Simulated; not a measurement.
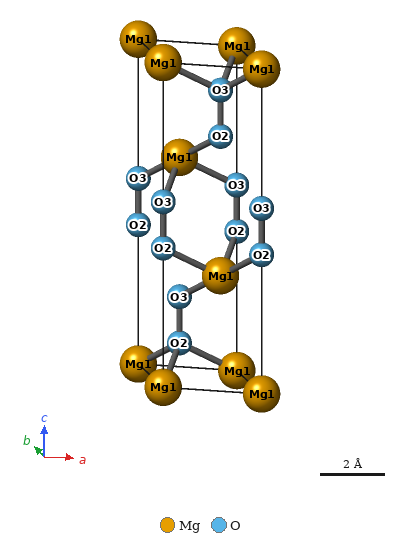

**Figure 1.** The structure as given in the input (ball-and-stick view of the cell 3 times as large as that of the calculation, set on its symmetry axes, seen slightly off an axis; atoms are numbered from 1 in the order of the input). An atom can appear more than once, as a periodic image.

Single-point calculation, with input and output: MgO2

MgO2 (R-3m, 3 atoms in the cell), computed with DFT r2SCAN, scalar-relativistic, plane waves, PAW, no spin polarisation.

The structure derives from a Materials Project entry. Figures and captions count atoms from 1; the log counts them from 0 in places.

### Input file
```yaml
crystal:
  lattice:
    - [1.604761016, 0.9265092046, 3.4939788749]
    - [-1.604761016, 0.9265092046, 3.4939788749]
    - [0.0, -1.8530184092, 3.4939788749]
  atoms:
    - { symbol: Mg, position: [0.0, 0.0, 0.0] }
    - { symbol: O, position: [0.428786, 0.428786, 0.428786] }
    - { symbol: O, position: [0.571214, 0.571214, 0.571214] }
basis:
  ecutwfc: 500
kpoints:
  mp_grid: { grid: [6, 6, 6] }
hamiltonian:
  xc: r2scan
scf:
  occupations: { method: gaussian, width: 0.1 }
output:
  forces: true
  stress: true
  eigenvalues: true
```

Hardware: 2 threads of Intel Xeon (Granite Rapids), 32 GiB of memory available, shared host.

Launch command:
```bash
dft run input.yaml --threads 2 --pin off --max-ram 5120MiB --backend cpu --events-out ev --progress --plain --runs-dir out
```

### Log
```
Engine: dft, x86_64-unknown-linux-gnu
Pseudopotentials: kind: paw
Pseudopotential: Mg, paw, valence charge 10, recommended cutoff 500 eV (meta_gga), Mg.paw
Pseudopotential: O, paw, valence charge 6, recommended cutoff 500 eV (meta_gga), O.paw
Functional definition: r2SCAN
  parameter k0 = 0.174
  parameter k1 = 0.065
  parameter a1 = 4.9479
  exchange = r2scan_x(k0 = k0, k1 = k1, a1 = a1)
  correlation = r2scan_c
Crystal: 3 atoms, lattice volume = 31.170 Å³
Basis set: ecut = 500 eV, 775 PW (Γ), exchange–correlation on 120×120×120 points (64 copies of the dense FFT grid, shifted against one another)
Bands: 15, of which v1, the nominal top of the filled ones, is band 11 counted from 1 (10 counted from 0)
Symmetry: 12 space group operations
Space group: R-3m (ITA 166), of the structure as read, at distance tolerance 3.1e-5 Å
k-points: 32 of 216
Non-local potential: Mg, projectors of the file, l = 0: 3, l = 1: 2, l = 2: 1
Non-local potential: O, projectors of the file, l = 0: 2, l = 1: 2, l = 2: 1
PAW form: soft (Blöchl's): semilocal exchange-correlation on the pseudo side does not see the compensation charge
PAW frozen core: Mg, regenerated for the run's functional (the file was generated under x = pbe(κ = 0.804, μ = 0.2195149727645171), c = pbe(β = 0.06672455060314922))
PAW frozen core: O, regenerated for the run's functional (the file was generated under x = pbe(κ = 0.804, μ = 0.2195149727645171), c = pbe(β = 0.06672455060314922))
PAW one-centre angular grid: Mg, 302 points (default); XC on 224 Gauss nodes
PAW one-centre angular grid: O, 302 points (default); XC on 160 Gauss nodes
Initial density: superposition of atomic densities (neutral atoms: chi_scale 0, normalization atom), corrected by the library's trained network
Initial wavefunctions: pseudopotential atomic-orbital guess
Functional: x = r2scan, c = r2scan; τ floored in thin density (d = 2e-4 eV/Å³)
SCF iter   1: F=—  HF=-3063.630233 eV  |F-HF|=—  |Δ(HF+E_count)|=         —  Δρ=1.06e-2  dr2=1.14e-2  dr2_τ=1.31e-1  ethr=1.77e-3  ⟨swp⟩=5.0  Hψ=2568  notcnv=0
preconditioner: auto → none  [insulator: Δε(μ)=2.917 eV  Ē_g=17.534 eV  σ=0.100 eV  W_gap=1.00  n_scr=14 (ndim 8)  ℏωp=24.9 eV  f_vac=0.042  D(μ)=0.00/eV (n_scr^D=0)  ε∞_Penn≈3.0]
SCF iter   2: F=—  HF=-3063.703646 eV  |F-HF|=—  |Δ(HF+E_count)|=   7.34e-2  Δρ=4.97e-3  dr2=2.61e-3  dr2_τ=2.24e-4  ethr=5.18e-5  ⟨swp⟩=2.0  Hψ=1216  notcnv=0
SCF iter   3: F=—  HF=-3063.704059 eV  |F-HF|=—  |Δ(HF+E_count)|=   4.13e-4  Δρ=1.21e-3  dr2=2.48e-4  dr2_τ=2.90e-5  ethr=1.18e-5  ⟨swp⟩=2.5  Hψ=716  notcnv=0
SCF iter   4: F=—  HF=-3063.704004 eV  |F-HF|=—  |Δ(HF+E_count)|=   5.54e-5  Δρ=3.03e-4  dr2=1.75e-5  dr2_τ=5.07e-6  ethr=1.13e-6  ⟨swp⟩=2.0  Hψ=669  notcnv=0
SCF iter   5: F=—  HF=-3063.704006 eV  |F-HF|=—  |Δ(HF+E_count)|=   1.92e-6  Δρ=6.01e-5  dr2=3.40e-7  dr2_τ=6.58e-8  ethr=7.96e-8  ⟨swp⟩=2.0  Hψ=662  notcnv=0
SCF iter   6: F=-3063.704006 eV  HF=-3063.704006 eV  |F-HF|=3.23e-9  |Δ(HF+E_count)|=   4.35e-7  Δρ=1.06e-5  dr2=1.75e-8  dr2_τ=2.27e-9  ethr=4.55e-10  ⟨swp⟩=5.3  Hψ=2118  notcnv=0
SCF 1 converged in 6 iterations: F = -3063.704006 eV  dr2 = 1.75e-8
  greatest PAW one-centre occupation: 1.000 electrons in one spin orbital (limit 2), on the Mg atom at site 0 (counted from 0), in its partial waves of l = 0
```

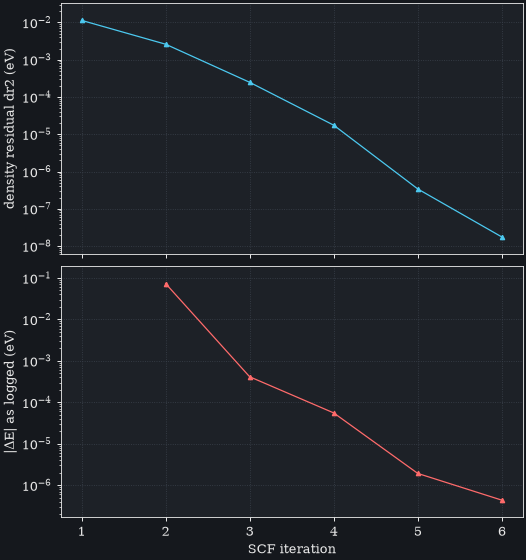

**Figure 2.** Convergence of the self-consistent field: density residual dr2 and size of the energy change against the SCF iteration. The residual falls at every step.

```
SCF converged after 6 iterations
Free energy (F): -3063.704006 eV
Harris-Foulkes:  -3063.704006 eV  (|F-HF|=3.23e-9)
Internal energy: -3063.704006 eV  (E = F + TS)
E sigma→0 (E₀):  -3063.704006 eV
Fermi energy:    7.417693 eV
--- Per-component energies (eV) ---
  E_band       = -379.814822
  E_kinetic    = 427.394812
  E_local      = -2147.141340  (includes V_loc(G=0)·N_el)
  E_nonlocal   = 190.877968
  E_hartree    = 749.832930
  E_xc         = -173.880403
  E_vxc        = -251.315303  (∫ρ·V_xc dr)
  E_paw        = -615.358250  (= ΣΔE_a)
  E_vpaw       = -115.886591  (= ΣTr[D̂ρ^β])
  E_aug_tail   = 0.002086  (compensation charges beyond the density's cutoff)
  E_vtau       = 16.590761  (kinetic-family band-sum trace: ∫τ·v_τ [+ j·A + Jᵃ·Aᵃ] dr)
  E_ewald      = -1495.341718
  E_core_change = -0.090090  (= ΣΔE_core)
  E_smearing   = -0.000000  (= −TS)
  E_closure    = 0.000000  (closes the sum)
  Σ components = -3063.704006   (vs F -3063.704006, Δ=0.00e0)
--- Forces (eV/Å), atoms counted from 1 ---
  atom   1  Mg     0.00000000     0.00000000    -0.00000000
  atom   2  O     -0.00000000     0.00000000     0.21578066
  atom   3  O      0.00000000    -0.00000000    -0.21578066
  max |Σ_I F_I| component: 1.16e-18 eV/Å
--- Stress (GPa, compression-positive) ---
       -4.867610       0.000000      -0.000000
        0.000000      -4.867610       0.000000
        0.000000       0.000000      -6.571176
  P = ⅓ Tr σ = -5.4355 GPa (-54.355 kbar)
--- Band table (eV; the first three rows and the last of 32) ---
  k-point 0: bands = ["-70.1991", "-35.3230", "-35.2922", "-35.2922", "-16.3046", "-9.4966", "-1.5965", "2.5203", "2.5203", "5.1191", "5.1191", "11.2506", "11.5590", "19.0962", "21.1237"]
  k-point 1: bands = ["-70.1986", "-35.3218", "-35.3006", "-35.2939", "-16.1832", "-9.5704", "-1.4116", "1.8330", "2.4329", "4.9676", "5.0058", "11.3649", "12.3892", "19.2086", "19.7674"]
  k-point 2: bands = ["-70.1976", "-35.3203", "-35.3163", "-35.2974", "-15.9278", "-9.7207", "-0.9968", "0.5958", "2.2658", "4.7857", "4.8211", "11.0832", "14.3312", "17.8325", "19.5127"]
  k-point 31: bands = ["-70.1990", "-35.3269", "-35.2923", "-35.2923", "-15.7874", "-11.0702", "1.1046", "1.9862", "1.9862", "5.9421", "5.9421", "8.8910", "11.6718", "16.4043", "21.1851"]
```

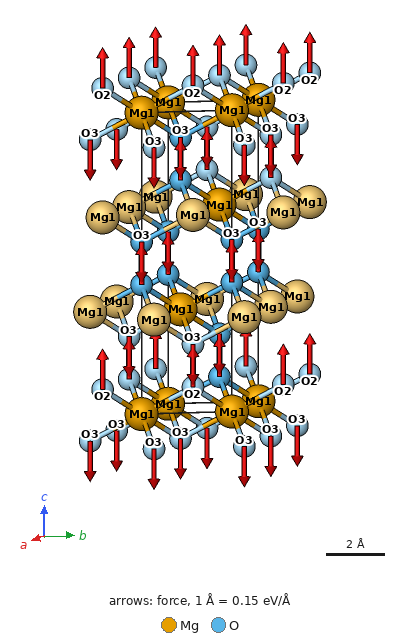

**Figure 3.** Forces on the atoms as red arrows (ball-and-stick view of the cell 3 times as large as that of the calculation, set on its symmetry axes, seen slightly off an axis; neighbours outside the cell are drawn fainter; atoms are numbered from 1 in the order of the input). The largest act on O2, O3 (0.22 eV/Å). The geometry is not a stationary point of this energy.

### Summary

- outcome: converged
- space group (tolerance 0.01 Å): R-3m (166)
- electrons treated: 22
- free energy: −3063.7040 eV
- Fermi energy: 7.418 eV
- gap on the k-point mesh: 2.95 eV
- pressure: −5.44 GPa
- largest force (length of the vector): 0.216 eV/Å
- wall time: 0.86 s (CPU time 1.5 s)
- peak memory: 0.46 GiB

The cell is under a tension of 5.4 GPa at this level, so it is not at its volume of zero pressure.
